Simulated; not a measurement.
System: HfN, space group Fm-3m (No. 225).

The given structure:
```xyz
2
Lattice="0.0000 2.2739 2.2739 2.2739 0.0000 2.2739 2.2739 2.2739 0.0000" Properties=species:S:1:pos:R:3 pbc="T T T"
Hf    0.0000    0.0000    0.0000
N     2.2739    2.2739    2.2739
```

How it was computed, with an electronic-structure code: one atom of a crystal moved over a plane, all else fixed, by plane-wave density functional theory with PAW datasets, free energies less that of the undisturbed cell. Level: PBE, no spin polarisation.

- wave cutoff: 420 eV
- k mesh: 22×22×22
- occupations: Gaussian
- smearing width: 0.15 eV
- k shift: (0, 0, 0) (mesh steps)
- start: relaxed
- moved atom: 2
- direction 1: (0.7071, 0.7071, 0) (Cartesian unit vector)
- direction 2: (0, 0, 1) (Cartesian unit vector)

What does the calculation give for the map of the energy change over displacement d2 and displacement d1? The grid: displacement d2 −0.6, −0.3, 0, 0.3, 0.6 Å; displacement d1 −0.6, −0.3, 0, 0.3, 0.6 Å.

At the origin the energy is lower than all eight neighbouring grid points, so a minimum lies at or close to the given structure. The energy change is least, 0.00 eV/cell, at displacement d2 of 0 Å and displacement d1 of 0 Å, and largest, 2.94 eV/cell, at displacement d2 of −0.6 Å and displacement d1 of −0.6 Å (and at equivalent points).

Energy change (eV/cell); rows displacement d1 (Å), columns displacement d2 (Å):
```tsv
	-0.6	-0.3	0	0.3	0.6
-0.6	2.94	2.02	1.90	2.02	2.94
-0.3	2.84	0.94	0.49	0.94	2.84
0	2.80	0.53	0.00	0.53	2.80
0.3	2.84	0.94	0.49	0.94	2.84
0.6	2.94	2.02	1.90	2.02	2.94
```

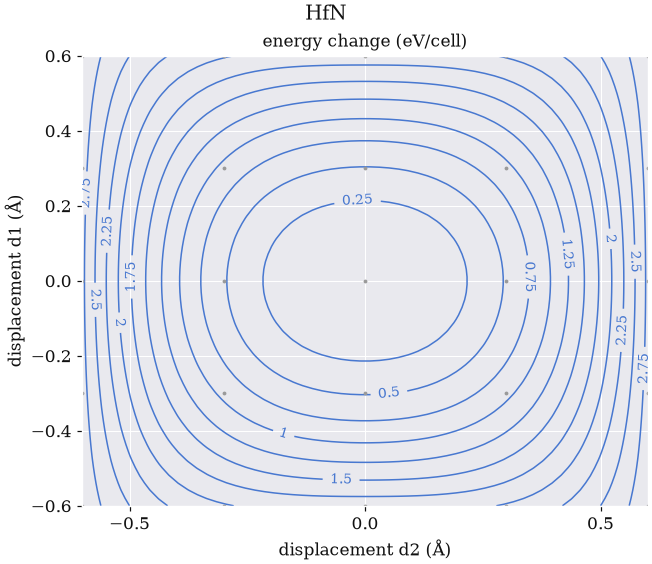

Note: atoms far too close at some points of the scan; no spin polarisation, a magnetic state may lie lower.

Run times: 9 of the runs behind this (PBE single point; inputs of 2 atoms) needed 11 to 64 s of wall time each (median 26 s), on 1 to 2 threads of Arm Neoverse V1 or virtual AMD Turin (Zen 5). Launch command of the longest: `dft run input.yaml --threads 2 --pin off --max-ram 5120MiB --backend cpu --events-out ev --progress --plain --runs-dir out`. The hosts were shared with other jobs. The program was a development build.
